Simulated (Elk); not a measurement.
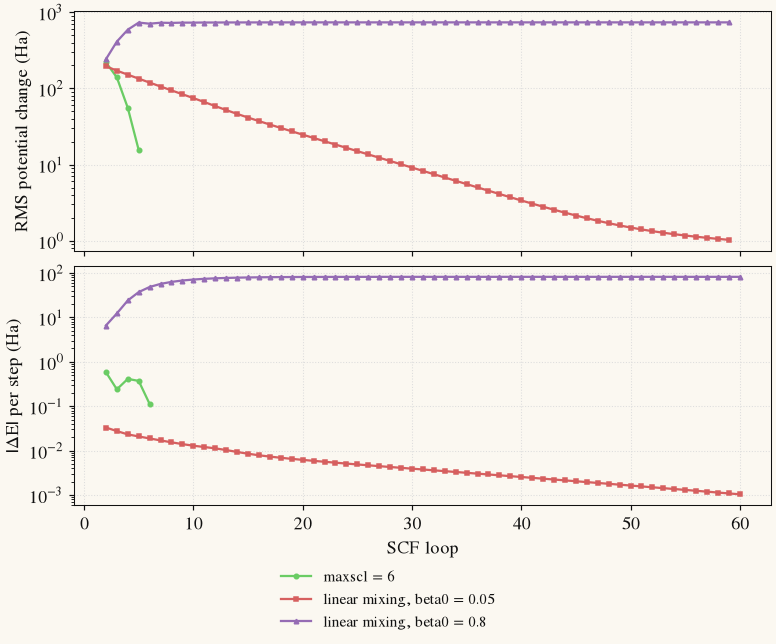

Several SCF runs on one cell, each with SCF settings of its own.
- system: HBr (Fmmm, 2 atoms in the cell)
- method: DFT, PBE, all-electron APW+lo, Dirac cores, scalar-relativistic bands (Elk 11.2.3, patched build); R·Gmax 8, smearing of 0.014 eV, 8×8×8 k-mesh

Which runs converged, and in how many iterations?

“maxscl = 6” stopped unconverged after 6 (cut off while converging fast). “linear mixing, beta0 = 0.05” stopped unconverged after 60 (slow but unfinished convergence). “linear mixing, beta0 = 0.8” stopped unconverged after 60 (a two-step oscillation).

Timing: 3 timed runs behind this (inputs of 2 atoms; all unconverged or failed) lasted 91 s to 11 min of wall time each, on one thread (processor not recorded).
